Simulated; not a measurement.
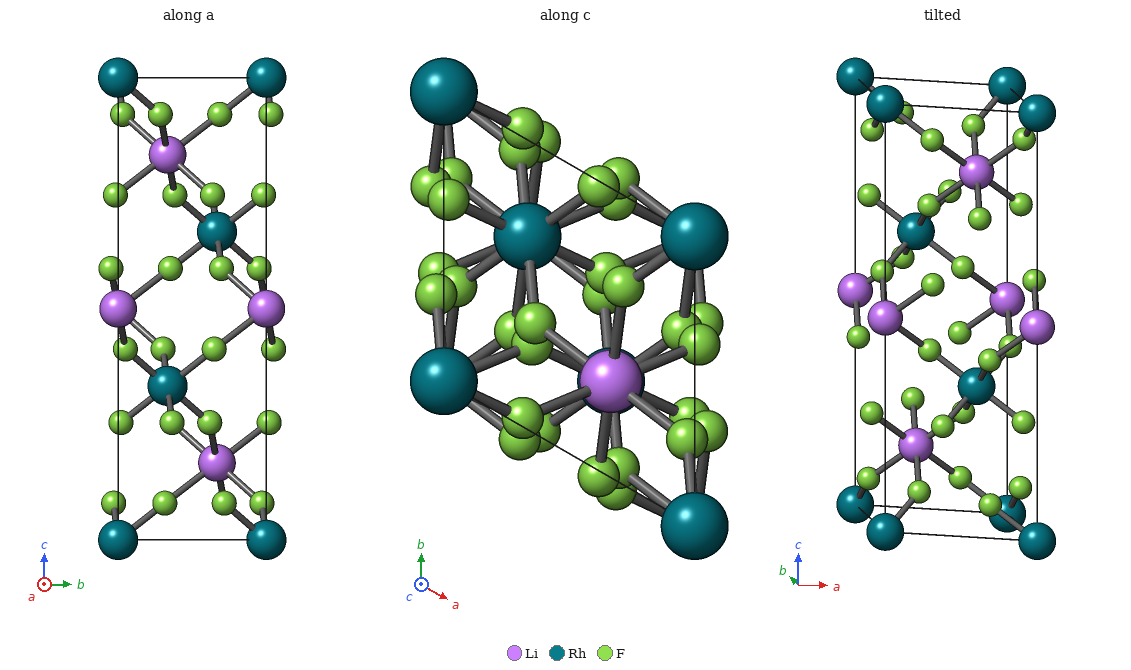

Shown here is a ball-and-stick view of the crystal, taken along the a axis, along the c axis and slightly off an axis. The frame is the conventional unit cell; atoms at its boundary are shown with their periodic copies.

Work out the formula from the picture.

LiRhF6. The cell holds 3 Li, 3 Rh, 18 F, counting shared atoms by their share.

Give the crystal system and centring.

Rhombohedral (trigonal R) lattice; the crystal system is trigonal.

What is the coordination of Li?

Six F in an octahedral arrangement.

What does the coordination shell of F look like?

One Li and one Rh in a bent arrangement.

Does the bonding give isolated units, chains, sheets or a framework?

With all bonds counted the structure is a three-dimensional framework. Leaving out the bonds to Li, what remains is separate RhF6 groups.

The structure was taken from a structure as deposited in the Crystallography Open Database. Earlier steps of the study may have refined or changed the cell and positions. A calculation with the program used it as input.

At this level of theory the cell isn't at rest (compressed, at 6 GPa and force components up to 0.7 eV/Å), so its distances can differ from those at equilibrium, the more so the softer the solid.

Timing: the run behind this (8 atoms in its input) took 2.2 s on 2 threads (processor not recorded). The program was a development build.
